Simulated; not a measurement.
## Run report: Pd, geometry relaxation

Pd (1 atom in the cell), computed with DFT PBEsol, scalar-relativistic, plane waves, PAW, no spin polarisation.

The structure derives from a Materials Project entry. Figures and captions count atoms from 1; the log counts them from 0 in places.

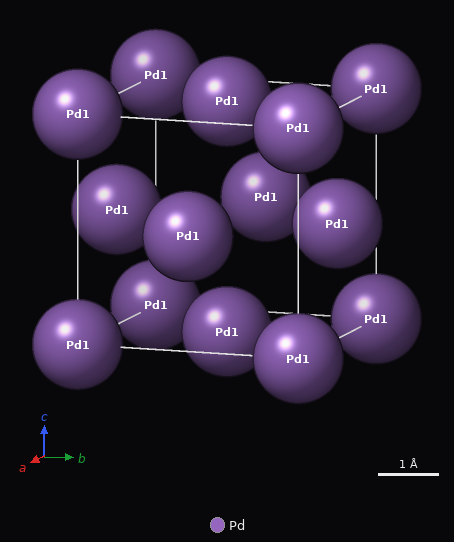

Fig. 1: The input geometry (spheres-only view of the cell 4 times as large as that of the calculation, set on its symmetry axes, seen slightly off an axis; atoms are numbered from 1 in the order of the input).

Input file
```yaml
crystal:
  lattice:
    - [0.0, 1.95865079, 1.95865079]
    - [1.95865079, 0.0, 1.95865079]
    - [1.95865079, 1.95865079, 0.0]
  atoms:
    - { symbol: Pd, position: [0.0, 0.0, 0.0] }
basis:
  ecutwfc: 420
kpoints:
  mp_grid: { grid: [18, 18, 18] }
hamiltonian:
  xc: pbesol
scf:
  occupations: { method: gaussian, width: 0.1 }
output:
  forces: true
  stress: true
  eigenvalues: true
  write_density: true
  write_potential: true
  elf: true
  volumetric_format: npy
relax:
  adjacent_minimum: "off"
  f_tol: 0.005
  max_steps: 80
  cell: { stress_tol: 0.05 }
```

Run on 8 threads of Intel Xeon @ 2.70GHz, 189 GiB of memory available, shared host.

Run as:
```bash
dft run input.yaml --threads 8 --pin off --max-ram 20480MiB --backend cpu --events-out ev --progress --plain --runs-dir out
```

Log
```
Engine: dft, x86_64-unknown-linux-gnu
Pseudopotentials: kind: paw
Pseudopotential: Pd, paw, valence charge 18, recommended cutoff 420 eV (normal), Pd.paw
Functional definition: PBEsol
  exchange = pbesol_x
  correlation = pbesol_c
Crystal: 1 atoms, lattice volume = 15.028 Å³
Basis set: ecut = 420 eV, 283 PW (Γ), exchange–correlation on 40×40×40 points (8 copies of the dense FFT grid, shifted against one another)
Bands: 13, of which v1, the nominal top of the filled ones, is band 9 counted from 1 (8 counted from 0)
Symmetry: 48 space group operations
Space group: Fm-3m (ITA 225), of the structure as read, at distance tolerance 2.5e-5 Å
k-points: 195 of 5832
Non-local potential: Pd, projectors of the file, l = 0: 2, l = 1: 2, l = 2: 2, l = 3: 1
PAW form: soft (Blöchl's): semilocal exchange-correlation on the pseudo side does not see the compensation charge
PAW frozen core: Pd, regenerated for the run's functional, and the local potential with it (the file was generated under x = pbe(κ = 0.804, μ = 0.2195149727645171), c = pbe(β = 0.06672455060314922))
PAW one-centre angular grid: Pd, 590 points (default); XC on 64 Gauss nodes
Initial density: superposition of atomic densities (neutral atoms: chi_scale 0, normalization atom), corrected by the library's trained network
Initial wavefunctions: pseudopotential atomic-orbital guess
Functional: x = pbesol(κ = 0.804, μ = 0.12345679012345678), c = pbesol(β = 0.046)
SCF iter   1: F=—  HF=-6906.649627 eV  |F-HF|=—  |Δ(HF+E_count)|=         —  Δρ=1.04e-2  dr2=1.33e-2  ethr=1.77e-3  ⟨swp⟩=5.0  Hψ=14644  notcnv=0
preconditioner: auto → none  [metal: Δε(μ)=0.002 eV  Ē_g=13.970 eV  σ=0.100 eV  W_gap=0.01  n_scr=8 (ndim 8)  ℏωp=30.3 eV  f_vac=0.000  D(μ)=2.38/eV (n_scr^D=50)  sad-step TF]
SCF iter   2: F=—  HF=-6906.646114 eV  |F-HF|=—  |Δ(HF+E_count)|=   3.51e-3  Δρ=2.88e-3  dr2=7.36e-4  ethr=7.36e-5  ⟨swp⟩=1.0  Hψ=4115  notcnv=0
SCF iter   3: F=—  HF=-6906.645926 eV  |F-HF|=—  |Δ(HF+E_count)|=   1.88e-4  Δρ=6.89e-4  dr2=1.57e-5  ethr=4.09e-6  ⟨swp⟩=2.3  Hψ=3297  notcnv=0
SCF iter   4: F=—  HF=-6906.645927 eV  |F-HF|=—  |Δ(HF+E_count)|=   8.79e-7  Δρ=6.77e-5  dr2=3.51e-7  ethr=8.71e-8  ⟨swp⟩=2.6  Hψ=4044  notcnv=0
iter 5 did not close the SCF: its close was put off for the readings that it lacked (scf_convergence_deferred on its scf_iter line)
SCF iter   5: F=-6906.645927 eV  HF=-6906.645927 eV  |F-HF|=1.10e-9  |Δ(HF+E_count)|=   2.21e-7  Δρ=6.43e-6  dr2=2.02e-9  ethr=1.95e-9  ⟨swp⟩=2.0  Hψ=4109  notcnv=0
SCF iter   6: F=-6906.645927 eV  HF=-6906.645927 eV  |F-HF|=5.09e-11  |Δ(HF+E_count)|=  6.19e-10  Δρ=8.47e-7  dr2=6.61e-11  ethr=1.12e-11  ⟨swp⟩=4.0  Hψ=11667  notcnv=0
SCF 1 converged in 6 iterations: F = -6906.645927 eV  dr2 = 6.61e-11
  greatest PAW one-centre occupation: 0.999 electrons in one spin orbital (limit 2), on the Pd atom at site 0 (counted from 0), in its partial waves of l = 0
relax step   1: F+E_penalty+E_count = -6906.64592711 eV  Δ(F+E_penalty+E_count) = +0.000e0 eV  max|allowed force component| = 0.000e0 eV/Å  Δτ_max = 0.0000 Å  P = -6.098 GPa  Ω = 15.028 Å³  (6 SCF iters, dr2 threshold 1.00e-7 eV, accepted)
Crystal: 1 atoms, lattice volume = 14.159 Å³
Initial density: handed on by an earlier stage of this run
Initial wavefunctions: those handed on with the density
iter 1 solved again at ethr=2.47e-5 eV; its pass at ethr=3.10e-3 eV (dr2=4.44e-3 eV) is discarded
SCF iter   1: F=—  HF=-6906.649779 eV  |F-HF|=—  |Δ(HF+E_count)|=         —  Δρ=6.09e-3  dr2=4.41e-3  ethr=2.47e-5  ⟨swp⟩=1.0  Hψ=18275  notcnv=0
preconditioner: auto → none  [metal: Δε(μ)=0.008 eV  Ē_g=14.600 eV  σ=0.100 eV  W_gap=0.05  n_scr=8 (ndim 8)  ℏωp=31.2 eV  f_vac=0.000  D(μ)=2.19/eV (n_scr^D=26)]
SCF iter   2: F=—  HF=-6906.648946 eV  |F-HF|=—  |Δ(HF+E_count)|=   8.33e-4  Δρ=3.56e-3  dr2=7.62e-4  ethr=2.45e-5  ⟨swp⟩=2.0  Hψ=3440  notcnv=0
SCF iter   3: F=—  HF=-6906.648763 eV  |F-HF|=—  |Δ(HF+E_count)|=   1.83e-4  Δρ=1.35e-3  dr2=1.24e-4  ethr=4.24e-6  ⟨swp⟩=2.5  Hψ=3897  notcnv=0
SCF iter   4: F=—  HF=-6906.648747 eV  |F-HF|=—  |Δ(HF+E_count)|=   1.57e-5  Δρ=4.02e-4  dr2=1.02e-5  ethr=6.91e-7  ⟨swp⟩=1.0  Hψ=2535  notcnv=0
SCF iter   5: F=—  HF=-6906.648752 eV  |F-HF|=—  |Δ(HF+E_count)|=   4.61e-6  Δρ=6.09e-5  dr2=2.30e-7  ethr=5.65e-8  ⟨swp⟩=1.0  Hψ=2535  notcnv=0
SCF iter   6: F=-6906.648752 eV  HF=-6906.648752 eV  |F-HF|=1.11e-10  |Δ(HF+E_count)|=   8.40e-9  Δρ=4.89e-6  dr2=1.23e-9  ethr=5.56e-10  ⟨swp⟩=6.5  Hψ=11827  notcnv=0
SCF 2 converged in 6 iterations: F = -6906.648752 eV  dr2 = 1.23e-9
relax step   2: F+E_penalty+E_count = -6906.64875170 eV  Δ(F+E_penalty+E_count) = -2.825e-3 eV  max|allowed force component| = 0.000e0 eV/Å  Δτ_max = 0.0000 Å  P = +5.914 GPa  Ω = 14.159 Å³  energy of the carried Pulay correction = +2.344e-4 eV  (6 SCF iters, dr2 threshold 1.00e-7 eV, accepted)
Crystal: 1 atoms, lattice volume = 14.574 Å³
iter 1 solved again at ethr=4.67e-6 eV; its pass at ethr=3.10e-3 eV (dr2=8.41e-4 eV) is discarded
SCF iter   1: F=—  HF=-6906.655753 eV  |F-HF|=—  |Δ(HF+E_count)|=         —  Δρ=2.88e-3  dr2=1.01e-3  ethr=4.67e-6  ⟨swp⟩=1.7  Hψ=17024  notcnv=0
preconditioner: auto → none  [metal: Δε(μ)=0.002 eV  Ē_g=14.336 eV  σ=0.100 eV  W_gap=0.01  n_scr=8 (ndim 8)  ℏωp=30.8 eV  f_vac=0.000  D(μ)=2.30/eV (n_scr^D=26)]
SCF iter   2: F=—  HF=-6906.655574 eV  |F-HF|=—  |Δ(HF+E_count)|=   1.79e-4  Δρ=1.73e-3  dr2=1.87e-4  ethr=4.67e-6  ⟨swp⟩=2.0  Hψ=3468  notcnv=0
SCF iter   3: F=—  HF=-6906.655528 eV  |F-HF|=—  |Δ(HF+E_count)|=   4.55e-5  Δρ=6.50e-4  dr2=3.19e-5  ethr=1.04e-6  ⟨swp⟩=2.4  Hψ=3854  notcnv=0
SCF iter   4: F=—  HF=-6906.655529 eV  |F-HF|=—  |Δ(HF+E_count)|=   9.79e-7  Δρ=2.26e-4  dr2=3.62e-6  ethr=1.77e-7  ⟨swp⟩=1.0  Hψ=2535  notcnv=0
SCF iter   5: F=—  HF=-6906.655529 eV  |F-HF|=—  |Δ(HF+E_count)|=   1.83e-7  Δρ=4.01e-5  dr2=1.12e-7  ethr=2.01e-8  ⟨swp⟩=1.0  Hψ=2535  notcnv=0
SCF iter   6: F=-6906.655529 eV  HF=-6906.655529 eV  |F-HF|=9.09e-13  |Δ(HF+E_count)|=  4.50e-10  Δρ=3.64e-6  dr2=8.16e-10  ethr=5.56e-10  ⟨swp⟩=6.1  Hψ=11463  notcnv=0
SCF 3 converged in 6 iterations: F = -6906.655529 eV  dr2 = 8.16e-10
relax step   3: F+E_penalty+E_count = -6906.65552880 eV  Δ(F+E_penalty+E_count) = -6.777e-3 eV  max|allowed force component| = 0.000e0 eV/Å  Δτ_max = 0.0000 Å  P = -0.399 GPa  Ω = 14.574 Å³  energy of the carried Pulay correction = +1.208e-4 eV  (6 SCF iters, dr2 threshold 1.00e-7 eV, accepted)
Crystal: 1 atoms, lattice volume = 14.547 Å³
iter 1 solved again at ethr=1.99e-8 eV; its pass at ethr=3.10e-3 eV (dr2=3.58e-6 eV) is discarded
SCF iter   1: F=—  HF=-6906.655573 eV  |F-HF|=—  |Δ(HF+E_count)|=         —  Δρ=1.86e-4  dr2=4.37e-6  ethr=1.99e-8  ⟨swp⟩=2.1  Hψ=16204  notcnv=0
preconditioner: auto → none  [metal: Δε(μ)=0.002 eV  Ē_g=14.343 eV  σ=0.100 eV  W_gap=0.01  n_scr=8 (ndim 8)  ℏωp=30.8 eV  f_vac=0.000  D(μ)=2.29/eV (n_scr^D=26)]
SCF iter   2: F=—  HF=-6906.655572 eV  |F-HF|=—  |Δ(HF+E_count)|=   8.44e-7  Δρ=1.12e-4  dr2=8.11e-7  ethr=1.99e-8  ⟨swp⟩=2.0  Hψ=3489  notcnv=0
SCF iter   3: F=—  HF=-6906.655572 eV  |F-HF|=—  |Δ(HF+E_count)|=   1.95e-7  Δρ=4.20e-5  dr2=1.27e-7  ethr=4.50e-9  ⟨swp⟩=2.4  Hψ=3860  notcnv=0
SCF iter   4: F=-6906.655572 eV  HF=-6906.655572 eV  |F-HF|=9.65e-10  |Δ(HF+E_count)|=   1.22e-8  Δρ=1.14e-5  dr2=8.51e-9  ethr=5.56e-10  ⟨swp⟩=6.0  Hψ=11381  notcnv=0
SCF 4 converged in 4 iterations: F = -6906.655572 eV  dr2 = 8.51e-9
relax step   4: F+E_penalty+E_count = -6906.65557167 eV  Δ(F+E_penalty+E_count) = -4.286e-5 eV  max|allowed force component| = 0.000e0 eV/Å  Δτ_max = 0.0000 Å  P = -0.023 GPa  Ω = 14.547 Å³  energy of the carried Pulay correction = +1.281e-4 eV  (4 SCF iters, dr2 threshold 1.00e-7 eV, accepted)
Initial wavefunctions: pseudopotential atomic-orbital guess (no wavefunctions were taken with the density)
iter 1 solved again at ethr=3.58e-9 eV; its pass at ethr=3.10e-3 eV (dr2=6.44e-7 eV) is discarded
SCF iter   1: F=—  HF=-6906.655418 eV  |F-HF|=—  |Δ(HF+E_count)|=         —  Δρ=6.69e-5  dr2=1.27e-7  ethr=3.58e-9  ⟨swp⟩=3.3  Hψ=21647  notcnv=0
preconditioner: auto → none  [metal: Δε(μ)=0.002 eV  Ē_g=14.344 eV  σ=0.100 eV  W_gap=0.01  n_scr=8 (ndim 8)  ℏωp=30.8 eV  f_vac=0.000  D(μ)=2.29/eV (n_scr^D=26)]
SCF iter   2: F=—  HF=-6906.655418 eV  |F-HF|=—  |Δ(HF+E_count)|=   7.37e-8  Δρ=3.02e-5  dr2=3.51e-8  ethr=7.06e-10  ⟨swp⟩=2.2  Hψ=3994  notcnv=0
SCF iter   3: F=—  HF=-6906.655418 eV  |F-HF|=—  |Δ(HF+E_count)|=   1.62e-9  Δρ=1.45e-5  dr2=2.43e-8  ethr=1.95e-10  ⟨swp⟩=2.0  Hψ=3509  notcnv=0
SCF iter   4: F=—  HF=-6906.655418 eV  |F-HF|=—  |Δ(HF+E_count)|=   7.08e-9  Δρ=1.74e-6  dr2=9.39e-11  ethr=1.35e-10  ⟨swp⟩=2.3  Hψ=3656  notcnv=0
SCF iter   5: F=-6906.655418 eV  HF=-6906.655418 eV  |F-HF|=0.00e0  |Δ(HF+E_count)|=  1.32e-10  Δρ=5.32e-8  dr2=9.63e-14  ethr=1.00e-12  ⟨swp⟩=5.0  Hψ=9528  notcnv=0
SCF 5 converged in 5 iterations: F = -6906.655418 eV  dr2 = 9.63e-14
relax step   5: F+E_penalty+E_count = -6906.65541794 eV  Δ(F+E_penalty+E_count) = +1.537e-4 eV  max|allowed force component| = 0.000e0 eV/Å  Δτ_max = 0.0000 Å  P = -0.006 GPa  Ω = 14.547 Å³  stress off target by 5.54e-3 GPa  SCF on the basis re-selected at this cell (its energy is not comparable with the rows above)  (5 SCF iters)
```

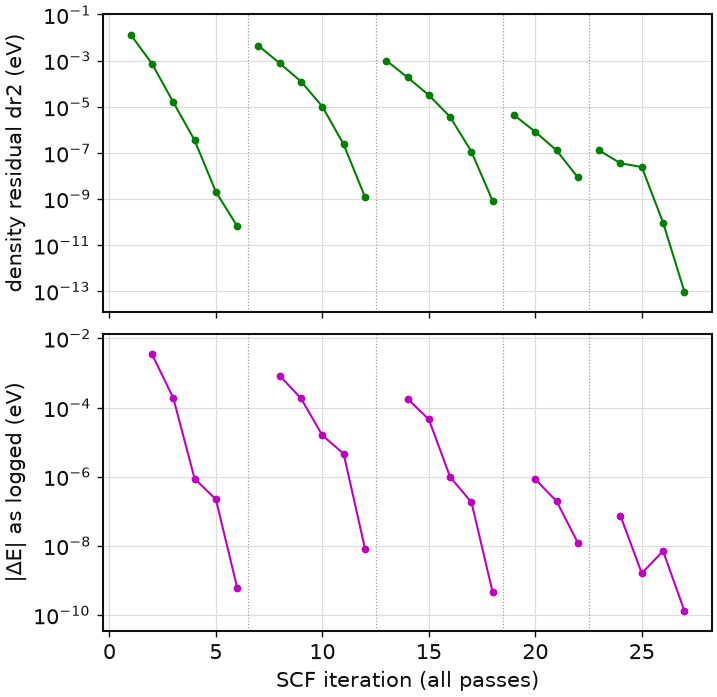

Fig. 2: Convergence of the self-consistent field: density residual dr2 and size of the energy change against the SCF iteration. The dotted lines part the SCF passes of the relaxation: geometry steps, rejected trials and re-solves on a re-selected basis. The 5 passes take 4 to 6 iterations each, 27 in all.

```
basis re-selected at this cell: Δ(F+E_penalty+E_count) = +1.537e-4 eV, ΔP = +0.017 GPa vs the last step (what re-selecting the basis moved, of the pressure what is left beyond the Pulay correction that the steps carried, after the strain that the cell walked since its last selection, with what the two solves' SCF thresholds leave and, on support functions, any second-order correction that the steps lacked; it is no measure of the basis error at this ecutwfc). This SCF's stress stands 5.54e-3 GPa from its target on what of the cell is left free (relax.cell.stress_tol is 5.00e-2 GPa) and its largest allowed force component is 0.00e0 eV/Å (relax.f_tol is 5.00e-3 eV/Å): within both
SCF converged after 5 iterations
Free energy (F): -6906.655418 eV
Harris-Foulkes:  -6906.655418 eV  (|F-HF|=0.00e0)
Internal energy: -6906.643950 eV  (E = F + TS)
E sigma→0 (E₀):  -6906.649684 eV
Entropy (-TS):   -0.011468 eV (-11.468 meV/atom)
Fermi energy:    20.032068 eV
--- Per-component energies (eV) ---
  E_band       = -133.412649
  E_kinetic    = 513.626764
  E_local      = -1728.871957  (includes V_loc(G=0)·N_el)
  E_nonlocal   = 219.171861
  E_hartree    = 701.750777
  E_xc         = -167.830490
  E_vxc        = -211.372397  (∫ρ·V_xc dr)
  E_paw        = -3684.748393  (= ΣΔE_a)
  E_vpaw       = -329.468720  (= ΣTr[D̂ρ^β])
  E_aug_tail   = 0.000243  (compensation charges beyond the density's cutoff)
  E_ewald      = -2760.045278
  E_core_change = 0.302524  (= ΣΔE_core)
  E_smearing   = -0.011468  (= −TS)
  E_closure    = 0.000000  (closes the sum)
  Σ components = -6906.655418   (vs F -6906.655418, Δ=0.00e0)
--- Forces (eV/Å), atoms counted from 1 ---
  atom   1  Pd    -0.00000000     0.00000000    -0.00000000
  max |Σ_I F_I| component: 2.47e-32 eV/Å
--- Stress (GPa, compression-positive) ---
       -0.005536      -0.000000      -0.000000
       -0.000000      -0.005536      -0.000000
       -0.000000      -0.000000      -0.005536
  P = ⅓ Tr σ = -0.0055 GPa (-0.055 kbar)
--- Band table (eV; the first three rows and the last of 195) ---
  k-point 0: bands = ["-64.0906", "-29.5954", "-29.5954", "-29.5954", "12.6666", "17.1050", "17.1050", "17.1050", "18.7767", "18.7767", "36.9674", "41.7444", "41.7444"]
  k-point 1: bands = ["-64.0888", "-29.6088", "-29.5973", "-29.5973", "12.7809", "17.0631", "17.1453", "17.1453", "18.7568", "18.7568", "37.0932", "41.0246", "41.8801"]
  k-point 2: bands = ["-64.0838", "-29.6473", "-29.6027", "-29.6027", "13.1110", "16.9583", "17.2507", "17.2507", "18.7149", "18.7149", "37.3868", "39.5318", "42.2672"]
  k-point 194: bands = ["-64.0127", "-29.9052", "-29.8620", "-29.7615", "15.5244", "16.1741", "16.9358", "18.7224", "20.3358", "28.1835", "29.6753", "30.4087", "31.7189"]
--- Relaxed structure (4 steps of the walk, 4 accepted, 1 SCFs on fresh bases) ---
  F+E_penalty+E_count = -6906.65541794 eV   max|allowed force component| = 0.000e0 eV/Å   (the final SCF, on the basis selected at the relaxed cell)
  cell:  # Å, volume = 14.5469 Å³
    - [-5.09537203289559e-34, 1.9375230924318059, 1.9375230924318059]
    - [1.9375230924318059, -1.0318128366613572e-33, 1.9375230924318059]
    - [1.9375230924318059, 1.9375230924318059, -5.47752493536276e-34]
  atoms:
    - { symbol: Pd, position: [0.0, 0.0, 0.0] }
```

Trajectory as extended XYZ (Å, eV, eV/Å), 5 frames, from step=1 to step=5
```
1
Lattice="0.0000 1.9587 1.9587 1.9587 0.0000 1.9587 1.9587 1.9587 0.0000" Properties=species:S:1:pos:R:3:forces:R:3 step=1 energy=-6906.64593 pressure_GPa=-6.10
Pd    0.0000    0.0000    0.0000    0.0000   0.0000   0.0000
1
Lattice="0.0000 1.9201 1.9201 1.9201 0.0000 1.9201 1.9201 1.9201 0.0000" Properties=species:S:1:pos:R:3:forces:R:3 step=2 energy=-6906.64875 pressure_GPa=5.91
Pd    0.0000    0.0000    0.0000    0.0000   0.0000   0.0000
1
Lattice="0.0000 1.9387 1.9387 1.9387 0.0000 1.9387 1.9387 1.9387 0.0000" Properties=species:S:1:pos:R:3:forces:R:3 step=3 energy=-6906.65553 pressure_GPa=-0.40
Pd    0.0000    0.0000    0.0000    0.0000   0.0000   0.0000
1
Lattice="0.0000 1.9375 1.9375 1.9375 0.0000 1.9375 1.9375 1.9375 0.0000" Properties=species:S:1:pos:R:3:forces:R:3 step=4 energy=-6906.65557 pressure_GPa=-0.02
Pd    0.0000    0.0000    0.0000    0.0000   0.0000   0.0000
1
Lattice="0.0000 1.9375 1.9375 1.9375 0.0000 1.9375 1.9375 1.9375 0.0000" Properties=species:S:1:pos:R:3:forces:R:3 step=5 energy=-6906.65542 pressure_GPa=-0.01
Pd    0.0000    0.0000    0.0000    0.0000   0.0000   0.0000
```

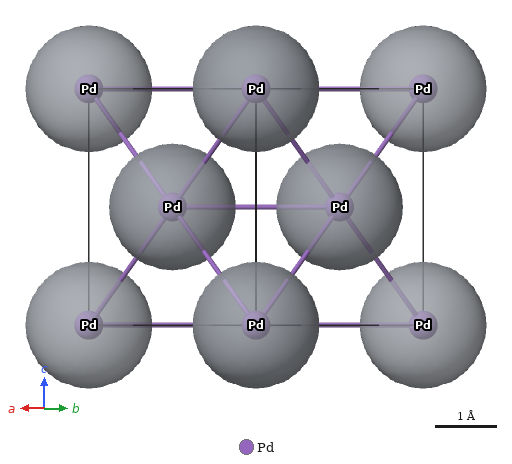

Fig. 3: Isosurface of the valence electron density at 0.6 e/Å³ (grey), seen along [110]. Sticks mark near contacts. The outline is the cell set on symmetry axes. At this value the density breaks into separate islands; it holds about 85 % of the electrons treated as valence (semicore included). It is pinched off along the Pd–Pd (2.74 Å) contacts. On the grid the lowest density along these lines, outside the cores, is 0.31 e/Å³ (Pd–Pd, 2.74 Å). The plotted fields are those of the smooth pseudo-waves, so they aren't physical inside the PAW spheres.

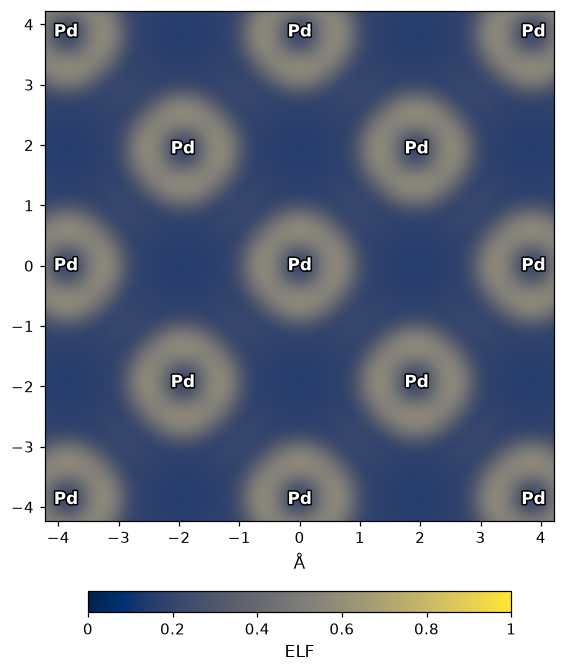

Fig. 4: Electron localisation function on the (010) plane of the conventional cell. The plane passes through Pd nuclei. Pd–Pd (2.74 Å): the ELF is about 0.20 at the midpoint (no localised pair between them). The strong features right at Pd lie inside the PAW spheres (semicore, d or f shells) and say nothing about bonding.

Key numbers

- outcome: converged
- space group (tolerance 0.01 Å): Fm-3m (225)
- electrons treated: 18
- free energy: −6906.6554 eV
- Fermi energy: 20.032 eV
- gap on the k-point mesh: none (metallic)
- pressure: −0.01 GPa
- final volume: 14.55 Å³
- largest force (length of the vector) at the end: under 0.001 eV/Å
- final cell: a = 2.740 Å, b = 2.740 Å, c = 2.740 Å, α = 60.00°, β = 60.00°, γ = 60.00°
- wall time: 3.4 s (CPU time 16 s)
- peak memory: 0.37 GiB
